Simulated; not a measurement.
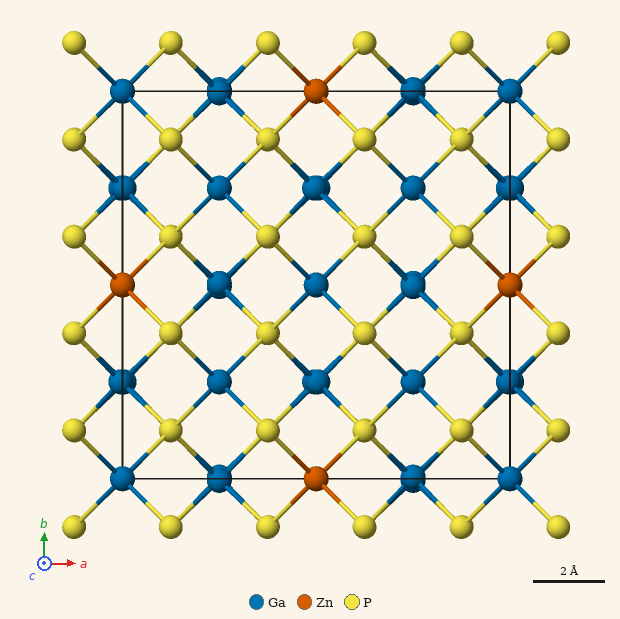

Ball-and-stick representation of a periodic structure, projected along the c axis. The lines enclose the drawn cell (a repeat of the simulation cell); boundary atoms appear with their images. Some neighbours outside the box are added.

Unit-cell dimensions: a = 11.01 Å, b = 11.01 Å, c = 11.01 Å, α = 90.00°, β = 90.00°, γ = 90.00°.

Sticks mark Ga–P up to 2.98 Å, P–Zn up to 2.97 Å (cut-off distances).

The composition is ZnGa$_{7}$P$_{8}$.

**Describe the environment of the Ga atoms.**

Each Ga has four P in a tetrahedral arrangement at about 2.4 Å.

**What is the coordination of Zn?**

Four P in a tetrahedral arrangement at about 2.4 Å.

**What kind of network do the bonds form?**

The bonds build a three-dimensional framework.

Starting structure: a structure listed in the Materials Project, repeated into a supercell with a point defect put in. The atoms were relaxed in a fixed cell with the program, DFT PBE, scalar-relativistic, plane waves, PAW.

Time and hardware: the PBE relaxation behind this (16 atoms in its input) took 26 s of wall time on 4 threads of Intel Xeon at 2.7 GHz, with a peak memory of 1.1 GiB. The host was shared with other jobs. The program was a development build.
